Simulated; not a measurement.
System: GaSb₃.

```
Sb Ga
1.0
     7.72047    0.00000    0.00000
     0.00000    7.72047    0.00000
     0.00000    0.00000    7.72047
Sb Ga
12 4
Cartesian
  3.8602 0.0000 0.0000
  0.0000 3.8602 0.0000
  0.0000 0.0000 3.8602
  3.8602 3.8602 3.8602
  5.7904 1.9301 1.9301
  1.9301 5.7904 1.9301
  1.9301 1.9301 5.7904
  5.7904 5.7904 5.7904
  1.9301 1.9301 1.9301
  5.7904 5.7904 1.9301
  5.7904 1.9301 5.7904
  1.9301 5.7904 5.7904
  0.0000 0.0000 0.0000
  3.8602 3.8602 0.0000
  3.8602 0.0000 3.8602
  0.0000 3.8602 3.8602
```

Space group Fm-3m; a cell that goes back to a database of computed crystals (as listed there, or changed since), not necessarily the ambient phase.

Computed with an electronic-structure code, Kohn-Sham DFT of a periodic cell, BLYP, built-in PAW.

Question: What can the converged valence pseudo-density and electron localisation function tell about the bonding?

Answer: Ga–Sb (3.34 Å): ρ is about 0.13 e/Å³ halfway; the ELF is about 0.30 at the midpoint; no localised pair shows between them.

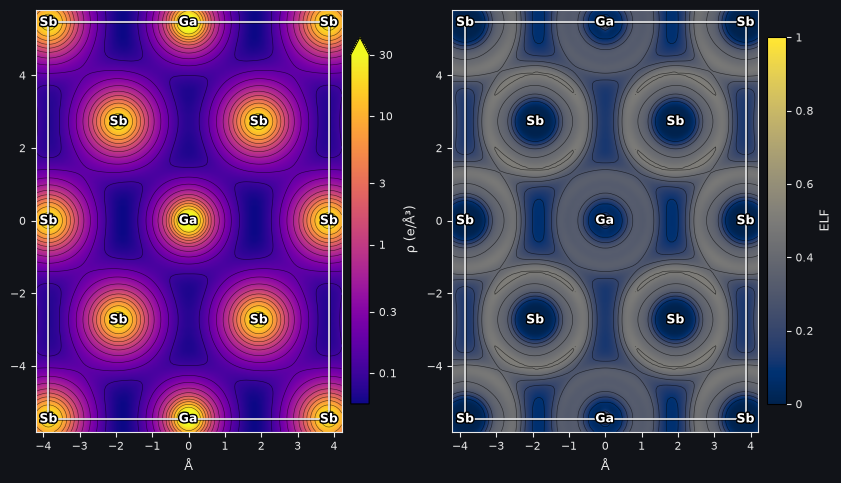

Computed valence pseudo-density and electron localisation function on the (110) plane of the conventional cell, in this order. 

Core electrons are frozen (PAW), and the valence fields are smoothed inside the atomic spheres.

The BLYP cell relaxation behind this (4 atoms in its input) took 10 s on 2 threads of Arm Neoverse V2, with a peak memory of 0.42 GiB. Launch command: `dft run input.yaml --threads 2 --pin off --max-ram 5632MiB --backend cpu --events-out ev --progress --plain --runs-dir out`. The host was shared with other jobs. The program was a development build.
